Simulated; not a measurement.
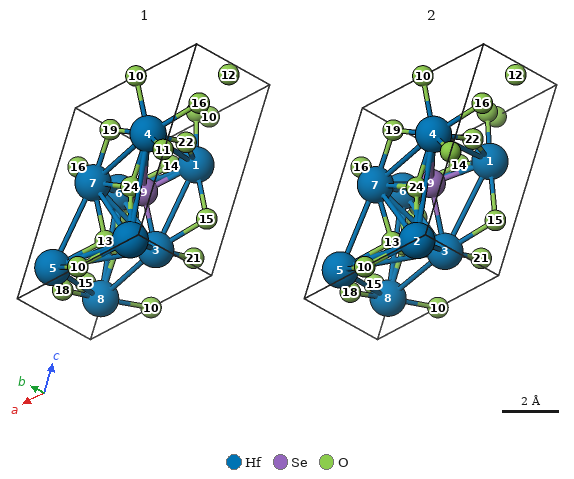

Two geometries of a defect cell of composition Hf8SeO15, drawn at one scale. One is the start of a relaxation, the other its converged end. Style: ball-and-stick. Shown: the cell of the calculation (origin shifted), from a free direction.

Level of theory: DFT PBEsol, scalar-relativistic, plane waves, PAW. Settings: plane-wave cutoff 420 eV; k-point mesh 2 × 2 × 2; occupations gaussian; smearing width 0.02 eV; mesh shifted by (0.5, 0.5, 0.5); no spin polarisation; atoms relaxed in a fixed cell; force threshold 0.03 eV/Å; at most 40 steps.

Question: Which of the two is the end point?

Answer: Structure 2 is the relaxed one. The largest move is that of the Se atom, 0.34 Å along [0 2 3]. By element the largest moves are Se 0.34 Å, Hf 0.30 Å, O 0.18 Å. The cell stays as it was. Near-neighbour distances that change, for instance: Hf–Hf 3.397 → 2.941 Å, Hf–Se 2.160 → 2.508 Å, Hf–Se 3.824 → 3.502 Å, O–Se 2.527 → 2.830 Å. Among the angles between lasting bonds that change: Hf–Se–Hf 133.9° → 152.5°, Hf–O–Hf 109.0° → 95.8°, Hf–O–Hf 101.5° → 89.6°. After 5 accepted moves (6 points after the start) the energy has fallen by 3.824 eV per cell of the calculation. Largest force component: 8 eV/Å at the start, 0.022 eV/Å at the end. 1 step only repeated the SCF at the same geometry.

Limits of the set-up: the periodic images lie only 6.7 Å apart, so the values are limited by the cell's size.

Time and hardware: the PBEsol relaxation behind this (24 atoms in its input) took 62 s (wall time) on 8 threads of Arm Neoverse N1, with a peak memory of 1.3 GiB. Launch command: `dft run input.yaml --threads 8 --pin off --max-ram 16384MiB --backend cpu --events-out ev --progress --plain --runs-dir out`. The host was shared, so the time is rough. The program was a development build.
